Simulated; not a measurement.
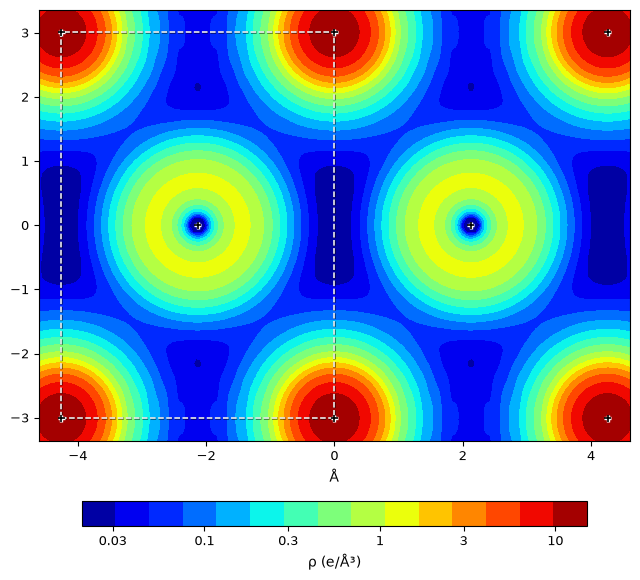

The valence electron density on a plane through atoms (crosses mark nuclei in the plane).

Level of theory: Kohn-Sham DFT of a periodic cell, PBE, built-in PAW.

Candidates:
A. CsAu, a = 4.26 Å, b = 4.26 Å, c = 4.26 Å, α = 90.00°, β = 90.00°, γ = 90.00°. Space group Pm-3m.
B. PtSe$_{2}$, a = 3.77 Å, b = 3.77 Å, c = 5.13 Å, α = 90.00°, β = 90.00°, γ = 120.00°. Space group P-3m1; computed pressure about 2 GPa in this cell.
C. Sc$_{2}$Co, a = 6.29 Å, b = 6.29 Å, c = 5.54 Å, α = 90.00°, β = 90.00°, γ = 90.00°. Space group I4/mcm; the program warned that a starting moment wasn't kept; spin-polarised, but the moments vanished.

**Which candidate gave the map?**

Candidate A: CsAu on the (110) plane of the conventional cell, which holds Au and Cs. Cs–Au (3.69 Å): the density is about 0.07 e/Å³ at the midpoint.

Run times: 3 timed runs behind this (PBE single point; inputs of 2 to 6 atoms) took 1.3 to 35 s of wall time each, on 1 to 2 threads of various Arm Neoverse and Intel Xeon processors. The hosts were shared, and the program was a development build.
